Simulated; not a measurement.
# Ca (P6_3/mmc): a series of runs

The runs below take Ca through band structure, with RPBE, revPBE, BLYP.

All numbers are computed with an electronic-structure code; they aren't measurements. Logs are shortened: lines on timing, memory, paths and dates and some standing lists are left out, and cuts for length are marked.

## (1) Starting point

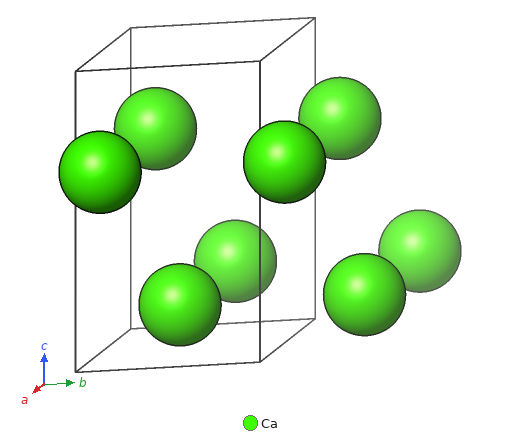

The structure, seen slightly off an axis (calcium green).

This isn't the form of Ca at room conditions, which is fcc.

## (2) Band structure, RPBE

File input.yaml:

```yaml
crystal:
  lattice:
    - [3.98, 0.0, 0.0]
    - [-1.99, 3.4467811071, 0.0]
    - [0.0, 0.0, 6.52]
  atoms:
    - { symbol: Ca, position: [0.6666666667, 0.3333333333, 0.75] }
    - { symbol: Ca, position: [0.3333333333, 0.6666666667, 0.25] }
kpoints:
  mp_grid: { grid: [8, 8, 4] }
  band_path:
    path:
      - [0.0, 0.0, 0.0]
      - [0.5, 0.0, 0.0]
      - [0.3333333333, 0.3333333333, 0.0]
      - [0.0, 0.0, 0.0]
      - [0.0, 0.0, 0.5]
      - [0.5, 0.0, 0.5]
      - [0.3333333333, 0.3333333333, 0.5]
      - [0.0, 0.0, 0.5]
    npoints: 10
scf:
  occupations: { method: fermi_dirac, width: 0.05 }
hamiltonian:
  xc: rpbe
  pseudopotentials: { kind: all_electron, lapw: { basis_error: 0.001 } }
output:
  forces: true
  stress: true
  eigenvalues: true
```

Potentials or basis: all-electron LAPW, scalar-relativistic.

Command:

```sh
> dft run input.yaml --threads 1 --pin off --max-ram 3072MiB --backend cpu --events-out ev --progress --plain --runs-dir out
```

What it wrote:

```text
Warning: RAYON_NUM_THREADS=1 ignored (pool sized by the plan → 1); use --threads N
LAPW: plane waves up to 4.492 Å⁻¹, error target 1.0e-3 eV per atom; small_component_spin mean_spin; Ca in spheres of 1.990 Å, 10 of its electrons in bands, Dirac shells [] (how accurate: hamiltonian.pseudopotentials.lapw.basis_error, Limitations)
Engine: dft, x86_64-unknown-linux-gnu
Pseudopotentials: kind: all_electron
Pseudopotential: Ca, LAPW, valence charge 10, lapw/all_electron/scalar/gaussian/Ca, Koelling and Harmon's equation, gaussian nucleus
Functional definition: RPBE
  parameter kappa = 0.804
  parameter beta = 0.06672455060314922
  exchange = rpbe_x(kappa = kappa, mu = beta*pi^2/3)
  correlation = pbe_c(beta = beta)
Crystal: 2 atoms, lattice volume = 89.443 Å³
Basis set: ecut = 76.86909309474851 eV, 135 PW (Γ), exchange–correlation at level 2
Bands: 14, of which v1, the nominal top of the filled ones, is band 10 counted from 1 (9 counted from 0)
Symmetry: 24 space group operations
Space group: P63/mmc (ITA 194), of the structure as read, at distance tolerance 4.5e-5 Å
k-points: 30 of 256
Non-local potential: Ca, projectors of the file, none
Initial density: superposition of atomic densities (chi_scale 0.1, normalization cell)
Initial wavefunctions: plane waves of lowest kinetic energy (no species holds an atomic orbital)
Functional: x = rpbe, c = pbe(β = 0.06672455060314922)
iter 1 solved again at ethr=7.88e-5 eV; its pass at ethr=1.00e-1 eV (dr2=1.58e-2 eV) is discarded
SCF iter   1: F=—  HF=-37037.647129 eV  |F-HF|=—  |Δ(HF+E_count)|=         —  Δρ=3.06e-3  dr2=1.54e-2  ethr=7.88e-5  ⟨swp⟩=3.5  Hψ=3230  notcnv=0
preconditioner: auto → Resta (q_TF=auto, 2.126 Å⁻¹)  ε∞=11.1  [insulator: Δε(μ)=0.126 eV  Ē_g=2.465 eV  σ=0.050 eV  W_gap=0.54  n_scr=22 (ndim 8)  ℏωp=7.9 eV  f_vac=0.000  D(μ)=1.79/eV (n_scr^D=8)  ε∞_Penn≈11.1]
SCF iter   2: F=—  HF=-37037.656748 eV  |F-HF|=—  |Δ(HF+E_count)|=   9.62e-3  Δρ=2.36e-3  dr2=9.55e-3  ethr=7.71e-5  ⟨swp⟩=2.0  Hψ=1427  notcnv=0
SCF iter   3: F=—  HF=-37037.663707 eV  |F-HF|=—  |Δ(HF+E_count)|=   6.96e-3  Δρ=1.14e-3  dr2=2.48e-3  ethr=4.77e-5  ⟨swp⟩=2.0  Hψ=1424  notcnv=0
iter 4 solved again at ethr=9.80e-7 eV; its pass at ethr=1.24e-5 eV (dr2=1.96e-4 eV) is discarded
SCF iter   4: F=—  HF=-37037.664258 eV  |F-HF|=—  |Δ(HF+E_count)|=   5.51e-4  Δρ=3.04e-4  dr2=1.95e-4  ethr=9.80e-7  ⟨swp⟩=2.0  Hψ=2290  notcnv=0
SCF iter   5: F=—  HF=-37037.664300 eV  |F-HF|=—  |Δ(HF+E_count)|=   4.18e-5  Δρ=5.38e-5  dr2=4.90e-6  ethr=9.76e-7  ⟨swp⟩=2.0  Hψ=1408  notcnv=0
SCF iter   6: F=—  HF=-37037.664300 eV  |F-HF|=—  |Δ(HF+E_count)|=   9.52e-9  Δρ=1.91e-5  dr2=5.16e-7  ethr=2.45e-8  ⟨swp⟩=2.3  Hψ=1420  notcnv=0
SCF iter   7: F=-37037.664300 eV  HF=-37037.664300 eV  |F-HF|=1.86e-9  |Δ(HF+E_count)|=   3.65e-8  Δρ=2.10e-6  dr2=5.79e-9  ethr=2.58e-9  ⟨swp⟩=2.0  Hψ=1408  notcnv=0
SCF 1 converged in 7 iterations: F = -37037.664300 eV  dr2 = 5.79e-9
NSCF: frozen V_eff on 71 k-points
SCF converged after 7 iterations
Free energy (F): -37037.664300 eV
Harris-Foulkes:  -37037.664300 eV  (|F-HF|=1.86e-9)
Internal energy: -37037.647437 eV  (E = F + TS)
E sigma→0 (E₀):  -37037.655868 eV
Entropy (-TS):   -0.016863 eV (-8.431 meV/atom)
Fermi energy:    4.958505 eV
--- Per-component energies (eV) ---
  E_band       = -354.118939
  E_kinetic    = 37326.489550
  E_xc         = -1974.820106
  E_electrostatic = -72389.316880  (all electrons and nuclei)
  E_smearing   = -0.016863  (= −TS)
  E_closure    = 0.000000  (closes the sum)
  E_atoms      = -37034.206797  (free atoms, spherical and without spin; not in F)
  Σ components = -37037.664300   (vs F -37037.664300, Δ=0.00e0)
  Basis errors (estimates in eV, not in F): energy 3.1e-4 per atom: plane waves 3.0e-4 (1.5e-4 summed), levels above the bands 1.2e-18, relativity 1.6e-8, radial functions 1.3e-5, core shells 4.0e-11; eigenvalues (radial functions only) 1.1e-6; not estimated: angular momenta, meshes, grids; target (lapw.basis_error) 1.0e-3; muffin-tin radii Ca 1.990 Å
--- Forces (eV/Å), atoms counted from 1 ---
  atom   1  Ca    -0.00000000     0.00000000     0.00000000
  atom   2  Ca     0.00000000    -0.00000000     0.00000000
  max |Σ_I F_I| component: 2.89e-19 eV/Å
--- Stress (GPa, compression-positive) ---
       -0.110013       0.000000       0.000000
       -0.000000      -0.110013       0.000000
        0.000000       0.000000       0.143189
  P = ⅓ Tr σ = -0.0256 GPa (-0.256 kbar)
--- Band table (eV; the first three rows and the last of 30) ---
  k-point 0: bands = ["-37.3612", "-37.3514", "-18.3220", "-18.2389", "-18.2389", "-18.2239", "-18.2239", "-18.2146", "1.0165", "3.9787", "4.6864", "7.2060", "7.2184", "7.2184"]
  k-point 1: bands = ["-37.3598", "-37.3528", "-18.3065", "-18.2367", "-18.2367", "-18.2305", "-18.2261", "-18.2261", "1.2671", "3.0447", "5.4967", "6.9682", "7.1708", "7.1708"]
  k-point 2: bands = ["-37.3563", "-37.3563", "-18.2687", "-18.2687", "-18.2314", "-18.2314", "-18.2314", "-18.2314", "1.9834", "1.9834", "6.3484", "6.3484", "7.2095", "7.2095"]
  k-point 29: bands = ["-37.3489", "-37.3489", "-18.3123", "-18.3123", "-18.2821", "-18.2821", "-18.2385", "-18.2385", "4.8895", "4.8895", "5.1595", "5.1595", "5.8316", "5.8316"]
```

It took 9.5 s on 1 thread of AMD EPYC (Zen 3), shared host; peak memory 0.25 GiB.

What came out:

| Item | Value |
| --- | --- |
| Free energy | -37037.6643 eV |
| Pressure | 0.0 GPa |
| Band gap along the path | none (metal or under the smearing width) |

Stress tensor (GPa, compression positive):
```
-0.11  0.00  0.00
 0.00 -0.11  0.00
 0.00  0.00  0.14
```

Levels at the corners of the path, in eV from the Fermi level:
```tsv
point	band 6	band 7	band 8	band 9	band 10	band 11	band 12	band 13	band 14
Γ	-23.18	-23.18	-23.17	-3.94	-0.98	-0.27	2.25	2.26	2.26
M	-23.22	-23.20	-23.20	-1.09	-0.71	0.27	0.43	1.34	1.87
K	-23.23	-23.21	-23.21	-0.24	-0.24	-0.20	0.63	1.42	1.42
Γ	-23.18	-23.18	-23.17	-3.94	-0.98	-0.27	2.25	2.26	2.26
A	-23.19	-23.19	-23.19	-2.98	-2.98	1.39	1.39	2.25	2.25
L	-23.21	-23.20	-23.20	-0.63	-0.63	0.04	0.04	1.46	1.46
H	-23.25	-23.20	-23.20	0.15	0.15	0.34	0.34	0.52	0.52
A	-23.19	-23.19	-23.19	-2.98	-2.98	1.39	1.39	2.25	2.25
```

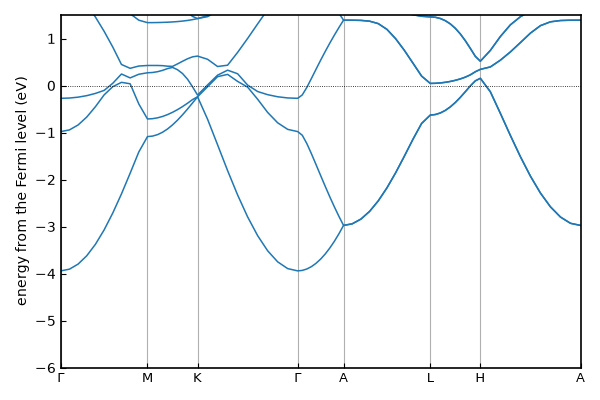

Bands along the path. Deeper bands lie below the picture.

Caveat: the cell was measured hot, at 723 K.

## (3) Band structure, revPBE

Edit input.yaml of step 2 so:

```diff
@@ -24,3 +24,3 @@
 hamiltonian:
-  xc: rpbe
+  xc: revpbe
   pseudopotentials: { kind: all_electron, lapw: { basis_error: 0.001 } }
```

Potentials or basis: all-electron LAPW, scalar-relativistic.

Command:

```sh
> dft run input.yaml --threads 1 --pin off --max-ram 3072MiB --backend cpu --events-out ev --progress --plain --runs-dir out
```

What it wrote:

```text
Warning: RAYON_NUM_THREADS=1 ignored (pool sized by the plan → 1); use --threads N
LAPW: plane waves up to 4.495 Å⁻¹, error target 1.0e-3 eV per atom; small_component_spin mean_spin; Ca in spheres of 1.990 Å, 10 of its electrons in bands, Dirac shells [] (how accurate: hamiltonian.pseudopotentials.lapw.basis_error, Limitations)
[... 3 set-up lines as earlier in the session ...]
Functional definition: revPBE
  parameter kappa = 1.245
[... 1 set-up line as earlier in the session ...]
  exchange = pbe_x(kappa = kappa, mu = beta*pi^2/3)
[... 1 set-up line as earlier in the session ...]
Crystal: 2 atoms, lattice volume = 89.443 Å³
Basis set: ecut = 76.9768781521926 eV, 135 PW (Γ), exchange–correlation at level 2
Bands: 14, of which v1, the nominal top of the filled ones, is band 10 counted from 1 (9 counted from 0)
[... 2 set-up lines as earlier in the session ...]
k-points: 30 of 256
[... 3 set-up lines as earlier in the session ...]
Functional: x = revpbe(κ = 1.245, μ = 0.2195149727645171), c = pbe(β = 0.06672455060314922)
iter 1 solved again at ethr=7.51e-5 eV; its pass at ethr=1.00e-1 eV (dr2=1.50e-2 eV) is discarded
SCF iter   1: F=—  HF=-37035.174551 eV  |F-HF|=—  |Δ(HF+E_count)|=         —  Δρ=2.97e-3  dr2=1.47e-2  ethr=7.51e-5  ⟨swp⟩=3.6  Hψ=3237  notcnv=0
preconditioner: auto → Resta (q_TF=auto, 2.126 Å⁻¹)  ε∞=11.2  [insulator: Δε(μ)=0.129 eV  Ē_g=2.459 eV  σ=0.050 eV  W_gap=0.55  n_scr=22 (ndim 8)  ℏωp=7.9 eV  f_vac=0.000  D(μ)=1.77/eV (n_scr^D=8)  ε∞_Penn≈11.2]
SCF iter   2: F=—  HF=-37035.182967 eV  |F-HF|=—  |Δ(HF+E_count)|=   8.42e-3  Δρ=2.30e-3  dr2=9.14e-3  ethr=7.33e-5  ⟨swp⟩=2.0  Hψ=1440  notcnv=0
SCF iter   3: F=—  HF=-37035.189630 eV  |F-HF|=—  |Δ(HF+E_count)|=   6.66e-3  Δρ=1.15e-3  dr2=2.51e-3  ethr=4.57e-5  ⟨swp⟩=2.0  Hψ=1420  notcnv=0
iter 4 solved again at ethr=9.54e-7 eV; its pass at ethr=1.26e-5 eV (dr2=1.91e-4 eV) is discarded
SCF iter   4: F=—  HF=-37035.190219 eV  |F-HF|=—  |Δ(HF+E_count)|=   5.89e-4  Δρ=3.00e-4  dr2=1.90e-4  ethr=9.54e-7  ⟨swp⟩=2.0  Hψ=2287  notcnv=0
SCF iter   5: F=—  HF=-37035.190257 eV  |F-HF|=—  |Δ(HF+E_count)|=   3.87e-5  Δρ=5.37e-5  dr2=4.90e-6  ethr=9.49e-7  ⟨swp⟩=2.0  Hψ=1408  notcnv=0
SCF iter   6: F=—  HF=-37035.190257 eV  |F-HF|=—  |Δ(HF+E_count)|=   1.48e-8  Δρ=1.87e-5  dr2=4.97e-7  ethr=2.45e-8  ⟨swp⟩=2.2  Hψ=1419  notcnv=0
SCF iter   7: F=-37035.190257 eV  HF=-37035.190257 eV  |F-HF|=1.73e-9  |Δ(HF+E_count)|=   3.23e-8  Δρ=2.07e-6  dr2=5.63e-9  ethr=2.49e-9  ⟨swp⟩=2.0  Hψ=1408  notcnv=0
SCF 1 converged in 7 iterations: F = -37035.190257 eV  dr2 = 5.63e-9
NSCF: frozen V_eff on 71 k-points
SCF converged after 7 iterations
Free energy (F): -37035.190257 eV
Harris-Foulkes:  -37035.190257 eV  (|F-HF|=1.73e-9)
Internal energy: -37035.173474 eV  (E = F + TS)
E sigma→0 (E₀):  -37035.181866 eV
Entropy (-TS):   -0.016783 eV (-8.392 meV/atom)
Fermi energy:    4.935824 eV
--- Per-component energies (eV) ---
  E_band       = -354.282693
  E_kinetic    = 37323.660069
  E_xc         = -1972.230561
  E_electrostatic = -72386.602983  (all electrons and nuclei)
  E_smearing   = -0.016783  (= −TS)
  E_closure    = 0.000000  (closes the sum)
  E_atoms      = -37031.694395  (free atoms, spherical and without spin; not in F)
  Σ components = -37035.190257   (vs F -37035.190257, Δ=0.00e0)
  Basis errors (estimates in eV, not in F): energy 3.1e-4 per atom: plane waves 2.9e-4 (1.5e-4 summed), levels above the bands 1.5e-18, relativity 1.2e-8, radial functions 1.1e-5, core shells 4.0e-11; eigenvalues (radial functions only) 1.1e-6; not estimated: angular momenta, meshes, grids; target (lapw.basis_error) 1.0e-3; muffin-tin radii Ca 1.990 Å
--- Forces (eV/Å), atoms counted from 1 ---
  atom   1  Ca    -0.00000000     0.00000000     0.00000000
  atom   2  Ca     0.00000000    -0.00000000     0.00000000
  max |Σ_I F_I| component: 2.89e-19 eV/Å
--- Stress (GPa, compression-positive) ---
       -0.291740      -0.000000       0.000000
       -0.000000      -0.291740       0.000000
        0.000000       0.000000      -0.039448
  P = ⅓ Tr σ = -0.2076 GPa (-2.076 kbar)
--- Band table (eV; the first three rows and the last of 30) ---
  k-point 0: bands = ["-37.3535", "-37.3436", "-18.3304", "-18.2469", "-18.2469", "-18.2318", "-18.2318", "-18.2225", "0.9915", "3.9490", "4.6691", "7.1722", "7.1851", "7.1851"]
  k-point 1: bands = ["-37.3521", "-37.3451", "-18.3148", "-18.2447", "-18.2447", "-18.2385", "-18.2340", "-18.2340", "1.2423", "3.0199", "5.4719", "6.9353", "7.1375", "7.1375"]
  k-point 2: bands = ["-37.3486", "-37.3486", "-18.2769", "-18.2769", "-18.2393", "-18.2393", "-18.2393", "-18.2393", "1.9590", "1.9590", "6.3187", "6.3187", "7.1761", "7.1761"]
  k-point 29: bands = ["-37.3411", "-37.3411", "-18.3207", "-18.3207", "-18.2903", "-18.2903", "-18.2465", "-18.2465", "4.8640", "4.8640", "5.1368", "5.1368", "5.8026", "5.8026"]
```

bands.tsv:

```text
# k_distance	band_0	band_1	band_2	band_3	band_4	band_5	band_6	band_7	band_8	band_9	band_10	band_11	band_12	band_13
# fermi_ev = 4.935824
# lock_threshold_ev = 1e-6
[... 14 lines left out ...]
0.273437	-42.287463	-42.278541	-23.258697	-23.199807	-23.188060	-23.185255	-23.170652	-23.161327	-3.622173	-0.676487	-0.211050	1.715143	2.213728	2.478806
0.364583	-42.286165	-42.277953	-23.253237	-23.211452	-23.197004	-23.191602	-23.172774	-23.163682	-3.378060	-0.455769	-0.164371	1.448256	2.033077	2.372120
0.455728	-42.284688	-42.277341	-23.246779	-23.224432	-23.209872	-23.195493	-23.175185	-23.166727	-3.072604	-0.204404	-0.101589	1.147201	1.866397	2.152152
[... 63 lines left out ...]
5.356887	-42.284179	-42.284179	-23.213175	-23.213175	-23.177066	-23.177066	-23.175835	-23.175835	-2.931925	-2.931925	1.382065	1.382065	2.190880	2.190880
5.462133	-42.284399	-42.284399	-23.212709	-23.212709	-23.175168	-23.175168	-23.175168	-23.175168	-2.976865	-2.976865	1.382871	1.382871	2.240228	2.240228
```

Wall time 9.5 s (1 thread of AMD EPYC (Zen 3), shared host); peak memory 0.25 GiB.

What came out:

```yaml
Free_energy: -37035.1903 eV
Pressure: -0.2 GPa
Band_gap_along_the_path: none (metal or under the smearing width)
```

Stress tensor (GPa, compression positive):
```
-0.29  0.00  0.00
 0.00 -0.29  0.00
 0.00  0.00 -0.04
```

Levels at the corners of the path, in eV from the Fermi level:
```
point  band 8  band 9  band 10  band 11  band 12  band 13
    Γ  -23.16   -3.94    -0.99    -0.27     2.24     2.25
    M  -23.18   -1.09    -0.71     0.27     0.42     1.33
    K  -23.20   -0.24    -0.24    -0.20     0.62     1.42
    Γ  -23.16   -3.94    -0.99    -0.27     2.24     2.25
    A  -23.18   -2.98    -2.98     1.38     1.38     2.24
    L  -23.19   -0.63    -0.63     0.05     0.05     1.45
    H  -23.18    0.15     0.15     0.34     0.34     0.51
    A  -23.18   -2.98    -2.98     1.38     1.38     2.24
```

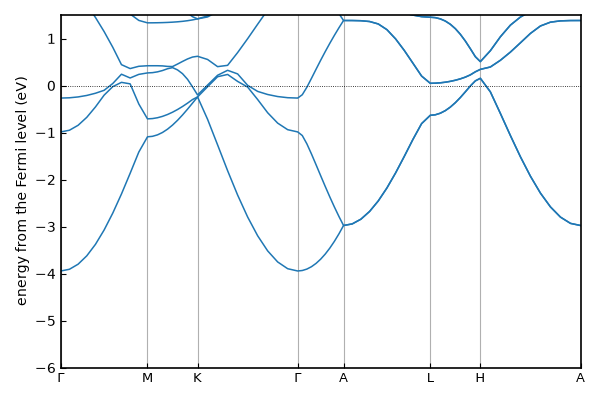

Bands along the path. Deeper bands lie below the picture.

Caveat: the cell was measured hot, at 723 K.

## (4) Band structure, BLYP

Edit input.yaml of step 3 so:

```diff
@@ -24,3 +24,3 @@
 hamiltonian:
-  xc: revpbe
+  xc: blyp
   pseudopotentials: { kind: all_electron, lapw: { basis_error: 0.001 } }
```

Command:

```sh
> dft run input.yaml --threads 1 --pin off --max-ram 3072MiB --backend cpu --events-out ev --progress --plain --runs-dir out
```

Run time: 12 s. Hardware: 1 thread of AMD EPYC (Zen 3), shared host; peak memory 0.25 GiB.

Results (log left out):

```yaml
Free_energy: -37040.4794 eV
Pressure: -0.6 GPa
Band_gap_along_the_path: none (metal or under the smearing width)
```

Stress tensor (GPa, compression positive):
```
-0.71  0.00  0.00
 0.00 -0.71  0.00
 0.00  0.00 -0.48
```

Levels at the corners of the path, in eV from the Fermi level:
```csv
point,band 7,band 8,band 9,band 10,band 11,band 12,band 13,band 14
Γ,-23.26,-23.25,-3.93,-1.06,-0.16,1.99,2.01,2.01
M,-23.27,-23.27,-1.13,-0.65,0.19,0.31,1.24,1.73
K,-23.29,-23.29,-0.27,-0.27,-0.16,0.51,1.28,1.28
Γ,-23.26,-23.25,-3.93,-1.06,-0.16,1.99,2.01,2.01
A,-23.26,-23.26,-2.96,-2.96,1.24,1.24,2.00,2.00
L,-23.28,-23.28,-0.70,-0.70,0.11,0.11,1.29,1.29
H,-23.27,-23.27,0.15,0.15,0.35,0.35,0.37,0.37
A,-23.26,-23.26,-2.96,-2.96,1.24,1.24,2.00,2.00
```

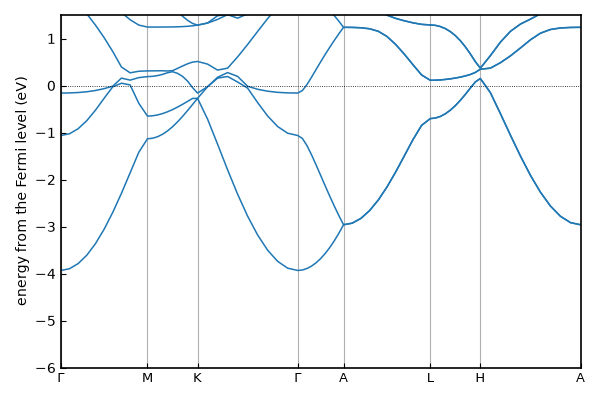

Bands along the path. Deeper bands lie below the picture.

Caveat: the cell was measured hot, at 723 K.

## (5) Summary

| level | cutoff (eV) | pressure (GPa) |
| --- | --- | --- |
| RPBE | 77 | 0.0 |
| revPBE | 77 | -0.2 |
| BLYP | 78 | -0.6 |

Alike in all rows: task band structure; potentials or basis all-electron LAPW, scalar-relativistic; no spin polarisation; cell as given; k mesh 8 × 8 × 4; smearing fermi-dirac 0.05 eV; basis error allowed 0.001 eV/atom.

The pressure there spans -0.6 GPa (BLYP) to 0.0 GPa (RPBE); a positive pressure means that this level wants a larger cell, a negative one a smaller.

Caveats: the cell was measured hot, at 723 K.

Compare energies only between runs with the same functional and basis.
